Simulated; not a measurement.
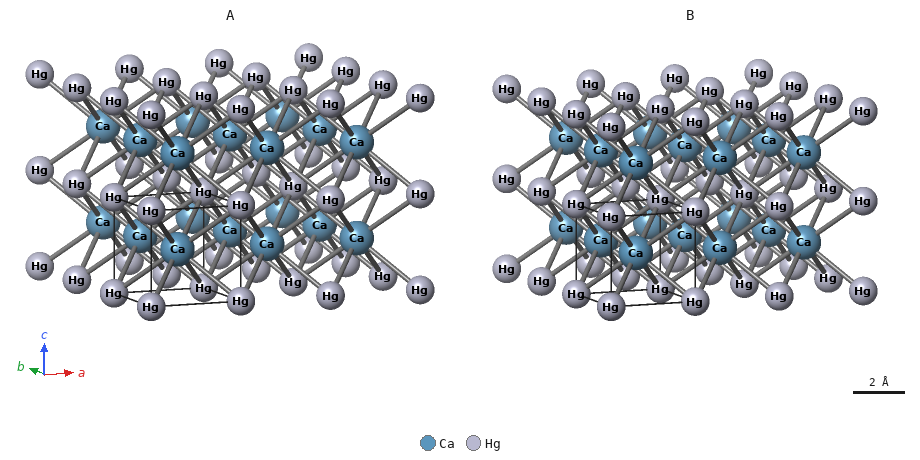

Two geometries of solid CaHg (a generated structure, set up in Pm-3m) (coarse preliminary run), drawn at one scale. One is the start of a relaxation, the other its converged end. The picture is a ball-and-stick view of the cell of the calculation, repeated 3 × 3 × 2 with one cell outlined, seen slightly off an axis.

Level of theory: DFT PBE, scalar-relativistic, plane waves, PAW. Settings: plane-wave cutoff 420 eV; k-point mesh 6 × 6 × 6; occupations gaussian; smearing width 0.1 eV; no spin polarisation; cell and atoms relaxed; force threshold 0.05 eV/Å; at most 60 steps.

### Which one is relaxed?

Structure A is the relaxed one. Case: Sc → Ca on all its sites, cell and atoms relaxed. No atom moves by more than 0.005 Å relative to the cell. The drawn cell changes as follows: a = b = c 3.572 → 3.812 Å (+6.7 %); the volume changes by +21.5 %. Some distances before and after: Ca–Hg 3.094 → 3.302 Å. The space group stays Pm-3m (No. 221). Over 3 accepted moves (4 points after the start) the energy falls by 134 meV per atom. All forces vanish by symmetry, so only the cell relaxes. Pressure: 10.44 GPa at the start and 0.08 GPa at the end. At 1 point the geometry stayed and the basis and grid were re-selected for the new cell (energy shift of 1.0 meV per atom at most each time).

Cost: the PBE cell relaxation behind this (2 atoms in its input) took 6.7 s (wall time) on one thread (processor not recorded). The program was a development build.
